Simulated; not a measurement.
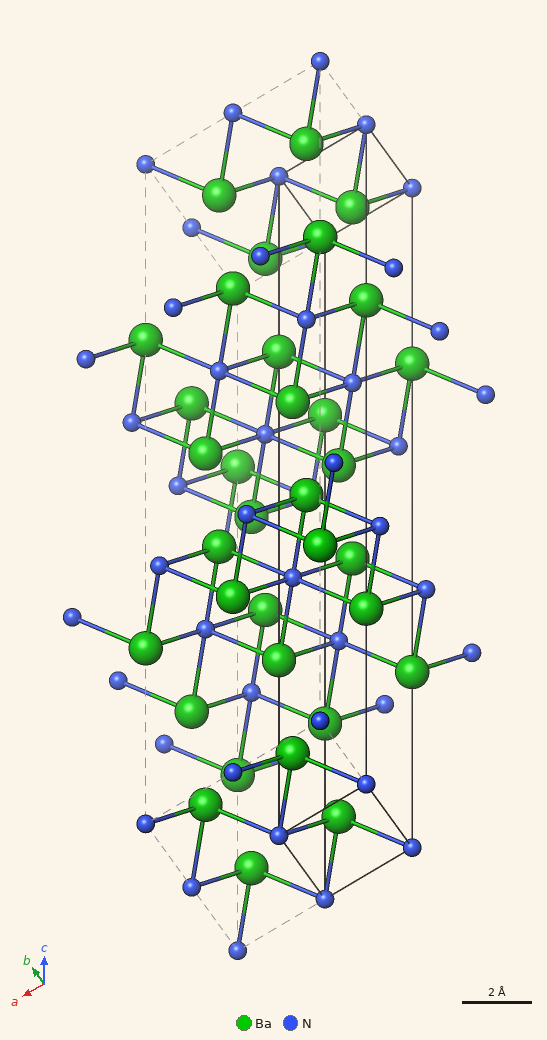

The image is a ball-and-stick drawing of a crystal, viewed from a general direction. 2×2×1 cells are drawn; the solid outline is the conventional unit cell. Some neighbours outside the box are added.

Ba₂N, space group R-3m (No. 166), a = 3.96 Å, b = 3.96 Å, c = 22.27 Å, α = 90.00°, β = 90.00°, γ = 120.00°.

The calculation used DFT r2SCAN, scalar-relativistic, plane waves, PAW, with a cutoff energy of 500 eV, k-points about 0.15 Å⁻¹ apart, Gaussian smearing of 0.1 eV, no spin polarisation.

> Is the electronic structure metallic or gapped?

A metal: bands cross the Fermi level.

> Give the pressure and its sign.

The computed pressure is 1.0 GPa (compressed: it would expand).

Provenance: a structure as deposited in the Crystallography Open Database. Earlier steps of the study may have refined or changed the cell and positions. It was the input of a calculation with the program.

The r2SCAN single point behind this (3 atoms in its input) needed 2.4 min of wall time on one thread (processor not recorded). The program was a development build.
